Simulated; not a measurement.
PtSe₂: several calculations on one system

Part 1: Relaxation

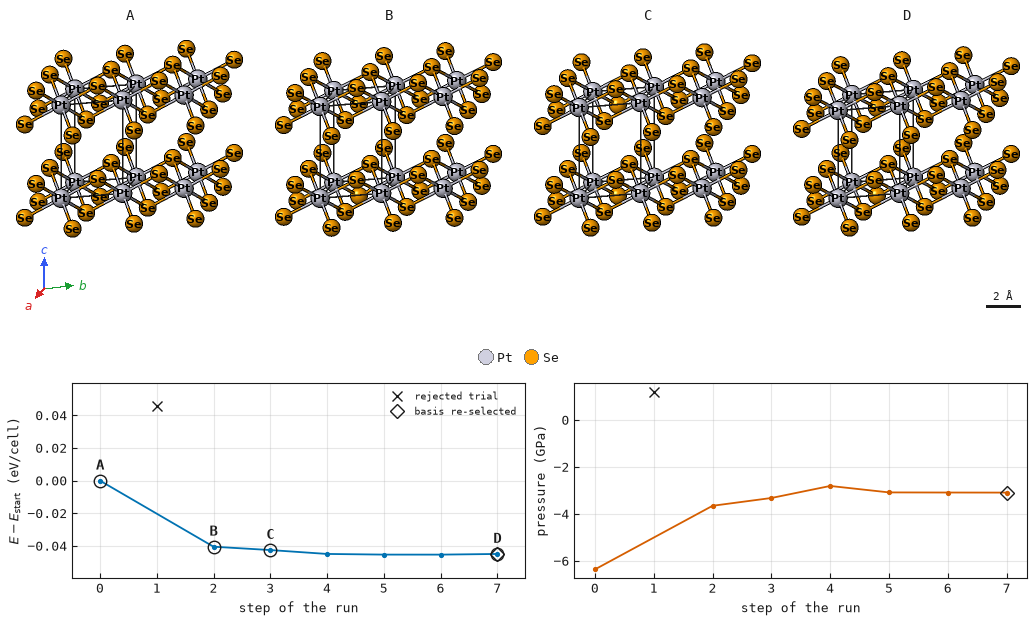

Frames of a relaxation of solid PtSe₂ (set up in P-3m1), marked on the history of the run. Style: ball-and-stick. Shown: the cell of the calculation, repeated 1 × 2 × 1 with one cell outlined, slightly off an axis.

Case: biaxial strain in the a-b plane of +3.0 %; c and atoms relaxed.

These are results of an electronic-structure code, DFT r2SCAN, scalar-relativistic, plane waves, PAW, not measurements. Set-up: plane-wave cutoff 500 eV; k-point mesh 12 × 12 × 6; occupations gaussian; smearing width 0.02 eV; no spin polarisation; cell relaxed at fixed a, b, gamma; force threshold 0.008 eV/Å; at most 40 steps.

Describe the path.

Answer. The largest moves relative to the cell, 0.015 Å, are those of Se atoms. Pt stays in place. Cell: a = b unchanged at 3.829 Å, c 5.717 → 5.383 Å (−5.9 %). Volume −5.9 %. Some distances before and after: Pt–Se 2.572 → 2.541 Å. The space group stays P-3m1 (No. 164). After 5 accepted moves (7 points after the start) the energy has fallen by 44.9 meV per cell of the calculation. The largest force component goes from 0.63 to 0.00019 eV/Å. The pressure goes from −6.36 to −3.09 GPa. The line search rejected the trial step at point 1 of the run, counted from 0. The SCF was repeated once at an unchanged geometry on a basis and grid sized afresh for the cell, which shifted the energy by 0.4 meV per cell of the calculation at most. The run took 6 min on 1 thread of Intel(R) Xeon(R) Processor @ 2.50GHz (Skylake/Cascade Lake) (shared host), peak memory 0.71 GiB. Energy changes below include the shifts from bases selected anew. From step 0 to 2: Se atoms move most (0.04 Å), volume −1.6 %, energy −40.5 meV per cell of the calculation. From step 2 to 3: volume −1.2 %, energy −2.1 meV per cell of the calculation. From step 3 to 7: Se atoms move most (0.04 Å), volume −3.2 %, energy −2.4 meV per cell of the calculation.

```
step  E − E(0), meV/atom  largest force component, eV/Å  pressure, GPa  volume, Å³/atom                      note
   0                0.00                         0.6264          -6.36           24.197                          
   1               15.15                         1.0125           1.21           23.895                  rejected
   2              -13.49                         0.0340          -3.65           23.814                          
   3              -14.17                         0.0210          -3.32           23.539                          
   4              -14.97                         0.0666          -2.81           22.826                          
   5              -15.10                         0.0042          -3.08           22.805                          
   6              -15.11                         0.0003          -3.09           22.781                          
   7              -14.97                         0.0002          -3.09           22.781  same geometry, new basis
```

Limits of the set-up: without a dispersion correction the spacing of layers or molecules that only dispersion holds together is unreliable.

Part 2: Relaxation

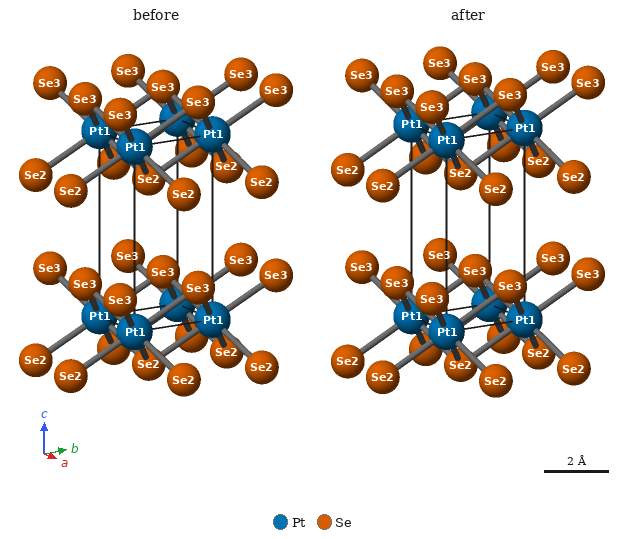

The structure of crystalline PtSe2 (set up in P-3m1) before (left) and after (right) a relaxation, at one scale.

Style: ball-and-stick. Shown: the cell of the calculation, slightly off an axis.

Case: biaxial strain in the a-b plane of -2.0 %; c and atoms relaxed.

Method: DFT r2SCAN, scalar-relativistic, plane waves, PAW.

Input
```yaml
crystal:
  lattice:
    - [3.643132635, 0.0, 0.0]
    - [-1.8215663175, 3.1550454112, 0.0]
    - [0.0, 0.0, 5.8917152836]
  atoms:
    - { symbol: Pt, position: [0.0, 0.0, 0.0] }
    - { symbol: Se, position: [0.6666666667, 0.3333333333, 0.7767977666] }
    - { symbol: Se, position: [0.3333333333, 0.6666666667, 0.2232022334] }
basis:
  ecutwfc: 500
kpoints:
  mp_grid: { grid: [12, 12, 6] }
hamiltonian:
  xc: r2scan
scf:
  occupations: { method: gaussian, width: 0.02 }
output:
  forces: true
  stress: true
  eigenvalues: true
relax:
  adjacent_minimum: "off"
  f_tol: 0.008
  max_steps: 40
  cell: { stress_tol: 0.015, fix: [a, b, gamma] }
```

Launched with:
```bash
dft run input.yaml --threads 1 --pin off --max-ram 2560MiB --backend cpu --events-out ev --progress --plain --runs-dir out
```

> Summarise the run.

The largest moves relative to the cell, 0.009 Å, are those of Se2 and Se3. Se2 goes along +c. Pt stays in place. Cell: a = b unchanged at 3.643 Å, c 5.892 → 6.096 Å (+3.5 %). Volume +3.5 %. Some distances before and after: Pt1–Se2 2.481 → 2.500 Å. The space group stays P-3m1 (No. 164). Over 6 accepted moves (8 points after the start) the energy falls by 6.3 meV per atom. Largest force component: 0.46 eV/Å at the start, 0.00013 eV/Å at the end. The pressure goes from 5.06 to 2.20 GPa. The SCF was repeated twice at an unchanged geometry on a basis and grid sized afresh for the cell, which shifted the energy by 0.1 meV per atom at most. The run took 5.8 min on 1 thread of Intel(R) Xeon(R) Processor @ 2.50GHz (Skylake/Cascade Lake), on a shared host, peak memory 0.67 GiB.

Limits of the set-up: without a dispersion correction the spacing of layers or molecules that only dispersion holds together is unreliable.

Part 3: A change

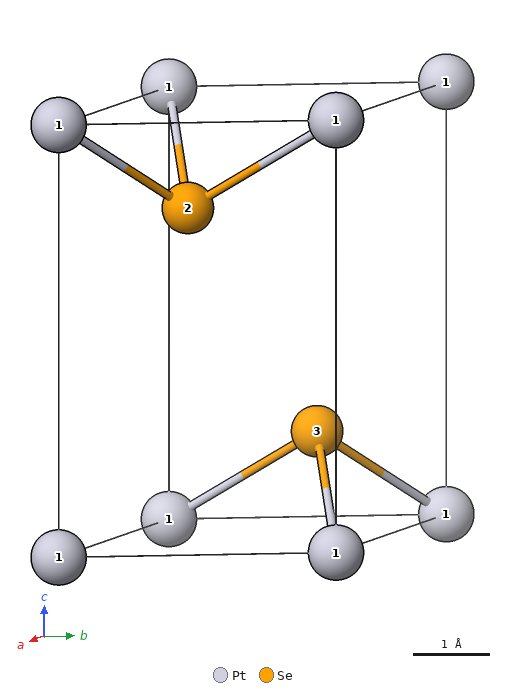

Reference structure: crystalline PtSe2 (set up in P-3m1). Style: ball-and-stick. Shown: the cell of the calculation, slightly off an axis.

Computed with DFT r2SCAN, scalar-relativistic, plane waves, PAW. Set-up: plane-wave cutoff 500 eV; k-point mesh 12 × 12 × 6; occupations gaussian; smearing width 0.02 eV; no spin polarisation.

Now this is done to it. Biaxial strain in the a–b plane, −2.0 %, is applied. The c axis and the atoms are relaxed.

Input file:

The input is the one shown above.

Question: What does the calculation give for the changed structure?

Answer: The energy rises by 9.6 meV per atom. Pressure: 0.0 GPa before, 2.2 GPa after. The principal stresses (compression positive) are 0.0 GPa along c and 3.3 GPa across it. Cell: a = b 3.717 → 3.643 Å (−2.0 %), c 5.822 → 6.096 Å (+4.7 %). Volume +0.6 %. The largest moves relative to the cell, 0.021 Å, are those of Se2 and Se3. Se2 goes along +c. Pt stays in place. Near-neighbour distances before and after: Pt–Se 2.515 → 2.500 Å. The space group stays P-3m1 (No. 164).

Drawn alike, the variant:

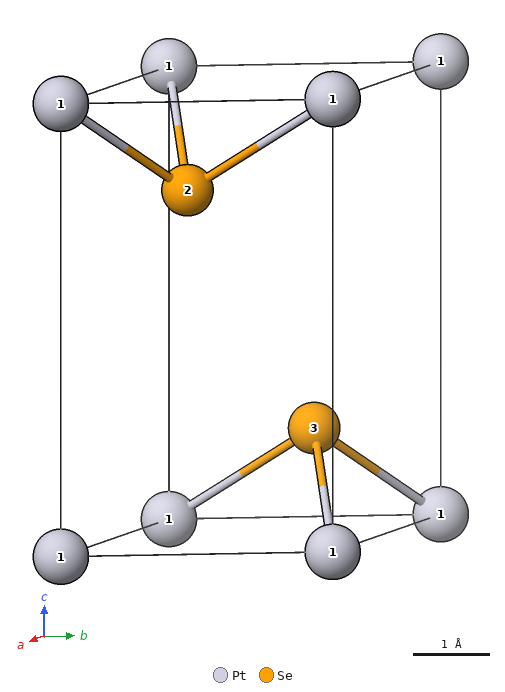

Limits of the set-up: without a dispersion correction the spacing of layers or molecules that only dispersion holds together is unreliable.
